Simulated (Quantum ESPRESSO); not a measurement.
**InTe: 7 runs along one coordinate**

System: InTe (Fm-3m, 2 atoms in the cell).
Method: Kohn-Sham DFT of a periodic cell, PBE, SSSP 1.3 efficiency PBE, no spin polarisation (Quantum ESPRESSO 7.5).

The 7 runs differ only in the geometry, by an even scaling of the cell at fixed fractional positions. The structure derives from an entry of the Crystallography Open Database.

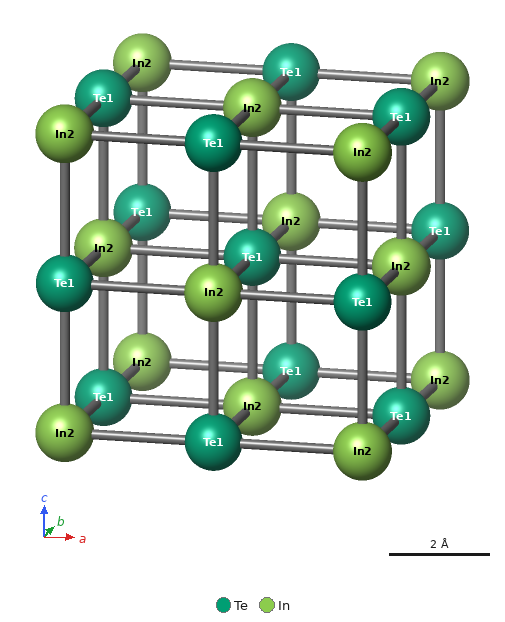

Figure 1. The structure of run 4 (ball-and-stick view of the cell 4 times as large as that of the calculation, set on its symmetry axes, seen slightly off an axis; atoms are numbered from 1 in the order of the input).

### Input file of run 4
```
&CONTROL
  calculation = 'scf'
  prefix = 'pwscf'
  outdir = './tmp'
  pseudo_dir = './pseudo'
  tprnfor = .true.
  tstress = .true.
  disk_io = 'low'
/
&SYSTEM
  ibrav = 0
  nat = 2
  ntyp = 2
  ecutwfc = 55
  ecutrho = 440
  nbnd = 16
  occupations = 'smearing'
  smearing = 'fd'
  degauss = 0.00367493
/
&ELECTRONS
  conv_thr = 4d-10
  electron_maxstep = 120
  mixing_beta = 0.5
/
ATOMIC_SPECIES
Te   127.6000 Te_pbe_v1.uspp.F.UPF
In   114.8180 In.pbe-dn-rrkjus_psl.0.2.2.UPF
CELL_PARAMETERS angstrom
   0.0000000000    3.0800000000    3.0800000000
   3.0800000000    0.0000000000    3.0800000000
   3.0800000000    3.0800000000    0.0000000000
ATOMIC_POSITIONS crystal
Te     0.5000000000    0.5000000000    0.5000000000
In     0.0000000000    0.0000000000    0.0000000000
K_POINTS automatic
8 8 8 0 0 0
```

### File pp_density.in of run 4
```
&INPUTPP
  prefix = 'pwscf'
  outdir = './tmp'
  filplot = 'density.dat'
  plot_num = 0
/
&PLOT
  nfile = 1
  filepp(1) = 'density.dat'
  iflag = 3
  output_format = 6
  fileout = 'density.cube'
/
```

### File pp_potential.in of run 4
```
&INPUTPP
  prefix = 'pwscf'
  outdir = './tmp'
  filplot = 'potential.dat'
  plot_num = 11
/
&PLOT
  nfile = 1
  filepp(1) = 'potential.dat'
  iflag = 3
  output_format = 6
  fileout = 'potential.cube'
/
```

Command:
```bash
OMP_NUM_THREADS=1 pw.x -in pw.in > pw.out
OMP_NUM_THREADS=1 pp.x -in pp_density.in > pp_density.out
OMP_NUM_THREADS=1 pp.x -in pp_potential.in > pp_potential.out
```

Run 3 has the same physical settings and fractional positions; its lattice vectors (Å) are:
```
   0.000000    3.059328    3.059328
   3.059328    0.000000    3.059328
   3.059328    3.059328    0.000000
```

### Results, with one run withheld

```tsv
run	volume per atom (Å³)	free energy per atom, from the lowest run given (meV)	pressure (GPa)
1	27.465	67.50	6.73
2	28.049	45.52	5.29
3	28.634	?	?
4	29.218	15.91	2.87
5	29.802	7.23	1.85
6	30.387	2.04	0.95
7	30.971	0.00	0.13
```

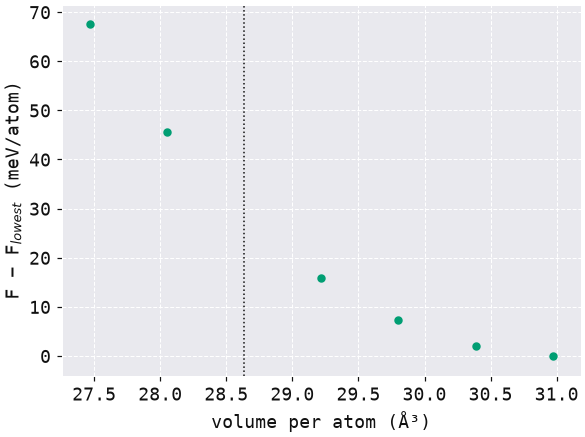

Figure 2. Free energy per atom of the runs given; the dotted line marks run 3.

Fit the runs given and predict run 3.

A cubic polynomial in V^(−2/3) (the Birch–Murnaghan form), fitted to the 6 runs given, misses them by at most 0.01 meV per atom. With x = V^(−2/3) − 0.10529 Å⁻², it reads F = 14.979 + 7289.9 x + 9.0253e+05 x² + 4.7951e+06 x³ (meV per atom). At run 3 it gives 28.49 meV per atom, and the run itself gives 28.51. The slope of the fit gives a pressure −dF/dV of 4.04 GPa there, and the run prints 4.00 GPa. The fit has no minimum inside this range.

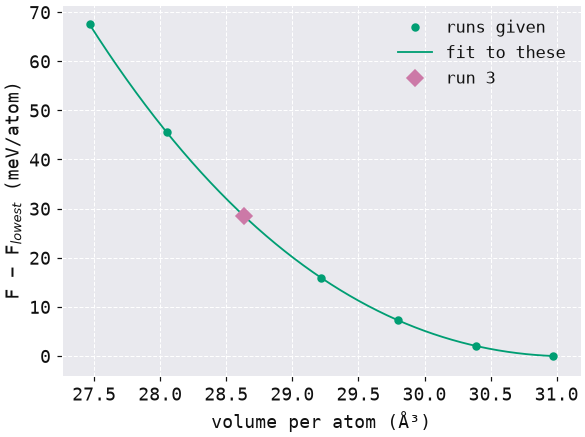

Figure 3. The fit and the withheld run.

### Some lines of the output (run 3)
```
[...]
     unit-cell volume          =     386.4602 (a.u.)^3
     number of k points=    29  Fermi-Dirac smearing, width (Ry)=  0.0037
     total energy              =    -171.37607811 Ry
     total energy              =    -171.38046337 Ry
     total energy              =    -171.38081559 Ry
     total energy              =    -171.38085823 Ry
     total energy              =    -171.38086884 Ry
     total energy              =    -171.38086913 Ry
     total energy              =    -171.38086917 Ry
     the Fermi energy is     8.6228 ev
!    total energy              =    -171.38086918 Ry
     The total energy is F=E-TS. E is the sum of the following terms:
     Computing stress (Cartesian axis) and pressure
          total   stress  (Ry/bohr**3)                   (kbar)     P=       40.04
```

Cost: 7 timed runs behind this (PBE single point; inputs of 2 atoms) needed 31 to 42 s of wall time each (median 36 s), on one thread of Intel Xeon Platinum 8375C (Ice Lake). The hosts were shared with other jobs, which can slow a run.
